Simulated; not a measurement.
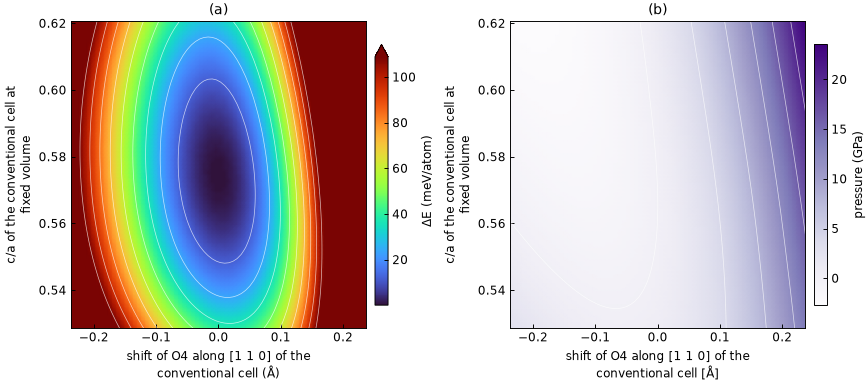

TiO (P-62m, No. 189; 6 atoms in the cell). The energy is mapped over a free internal coordinate and the cell. The first coordinate is: shift of O4 along [1 1 0] of the conventional cell, Cartesian (0.5 0.87 0), its symmetry partners moved as symmetry demands (measured in the relaxed cell); the second: c/a of the conventional cell at fixed volume. Nothing is relaxed (all other coordinates fixed). The grid has 9 × 9 points. Points are written as (first, second). Energies are in meV/atom, from the lowest grid point. The runs have no spin polarisation; a magnetic state may lie lower. Computed with DFT PBE+U, scalar-relativistic, plane waves, PAW. Settings: cutoff 520 eV, k-mesh 9×9×14 in the order of the run's cell vectors, gaussian smearing 0.15 eV, U_eff Ti 4 eV, no spin polarisation.

Panel (a) is the energy and panel (b) the computed pressure on the same grid.

In the figure: a smooth colour map with a few white contour lines, one colour for all values above the top of the scale. Between grid points the surface is interpolated.

### How does the pressure vary over the map, and what is it at the lowest grid point?

It runs from −2.7 GPa at (−0.178 Å, 0.621) to 23.5 GPa at (0.237 Å, 0.621). At the lowest grid point, (0.000 Å, 0.575), it is 0.0 GPa.

PAW datasets: the set soft_1.

Time and hardware: the run behind this (6 atoms in its input) needed 16 min of wall time on 4 threads of Arm Neoverse V1. Launch command: `dft run input.yaml --threads 4 --pin off --max-ram 8192MiB --backend cpu --events-out ev --progress --plain --runs-dir out`. The host was shared, and the program was a development build.
